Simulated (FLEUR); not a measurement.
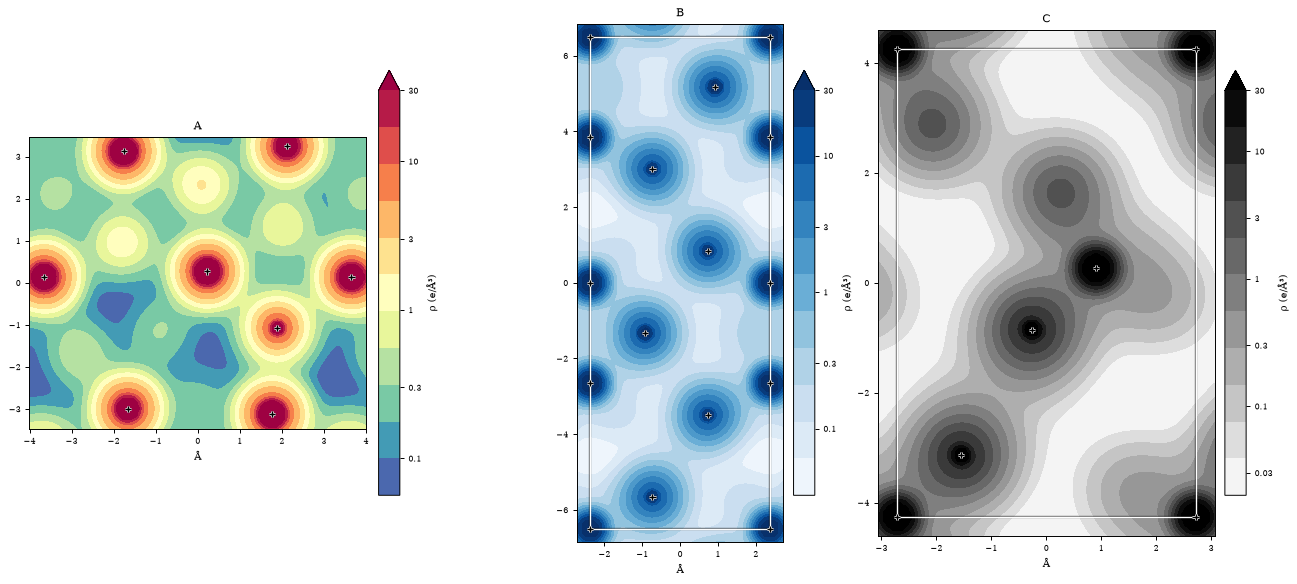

The total electron density of 3 systems, each on a plane through atoms (crosses mark nuclei in the plane).

The calculation used Kohn-Sham DFT of a periodic cell, PBE, all-electron (FLEUR MaX-R8.1 (later development tree)).

System 1: Al₂O₃, the (100) plane of the conventional cell. Space group R-3c.

```xyz
30
Lattice="4.7605 0.0000 0.0000 -2.3803 4.1227 0.0000 0.0000 0.0000 12.9956" Properties=species:S:1:pos:R:3 pbc="T T T"
Al    2.3803    1.3742    2.4106
Al    0.0000    2.7485    6.7425
Al    0.0000    0.0000   11.0743
Al    0.0000    2.7485    4.0872
Al    0.0000    0.0000    8.4191
Al    2.3803    1.3742   12.7509
Al    0.0000    0.0000    1.9213
Al    2.3803    1.3742    6.2531
Al    0.0000    2.7485   10.5850
Al    0.0000    2.7485    0.2447
Al    0.0000    0.0000    4.5765
Al    2.3803    1.3742    8.9084
O     3.1102    2.6386    1.0829
O     0.7300    4.0128    5.4149
O     0.7300    1.2644    9.7467
O     3.1102    0.1099    1.0829
O     0.7300    1.4841    5.4149
O    -1.6503    2.8584    9.7467
O     0.9203    1.3742    1.0829
O    -1.4600    2.7485    5.4149
O     3.3005    0.0000    9.7467
O     1.6503    2.8584    3.2489
O     1.6503    0.1099    7.5807
O    -0.7300    1.4841   11.9127
O    -0.7300    1.2644    3.2489
O     1.6503    2.6386    7.5807
O    -0.7300    4.0128   11.9127
O     1.4600    0.0000    3.2489
O     3.8402    1.3742    7.5807
O     1.4599    2.7485   11.9127
```

System 2: ZrO₂, the (111) plane of the conventional cell. Space group Pca2₁.

```
CELL_PARAMETERS angstrom
5.26000 0.00000 0.00000
0.00000 5.06800 0.00000
0.00000 0.00000 5.07700
ATOMIC_POSITIONS crystal
Zr 0.53000 0.73300 0.25000
Zr 0.47000 0.26700 0.75000
Zr 0.03000 0.26700 0.25000
Zr 0.97000 0.73300 0.75000
O 0.72900 0.46300 0.50000
O 0.27100 0.53700 0.00000
O 0.22900 0.53700 0.50000
O 0.77100 0.46300 0.00000
O 0.86100 0.93200 0.39400
O 0.13900 0.06800 0.89400
O 0.36100 0.06800 0.39400
O 0.63900 0.93200 0.89400
```

System 3: SiO₂, the (110) plane of the conventional cell. Space group P3₂21; a cell that goes back to a database of computed crystals (as listed there, or changed since), not necessarily the ambient phase.

Question: Which map belongs to which system?

Answer: Panel A is system 2, ZrO₂: the plane holds Zr and O. Zr–O (2.05 Å): ρ is about 0.75 e/Å³ halfway. Panel B is system 1, Al₂O₃: the plane holds Al and O. Al–O (1.85 Å): the density is about 0.67 e/Å³ at the midpoint. Panel C is system 3, SiO₂: the plane holds Si and O. Si–O (1.62 Å): ρ is about 1.3 e/Å³ halfway.

Run times: 3 timed runs behind this (PBE single point; inputs of 9 to 12 atoms) took 9.7 to 63 min of wall time each, on 4 MPI ranks of Arm Neoverse V2. Launch command: `inpgen -f crystal.txt -profile fastHighL; mpirun -n 4 fleur_MPI -pe_per_kpt 1`. The hosts were shared, so the times are rough.
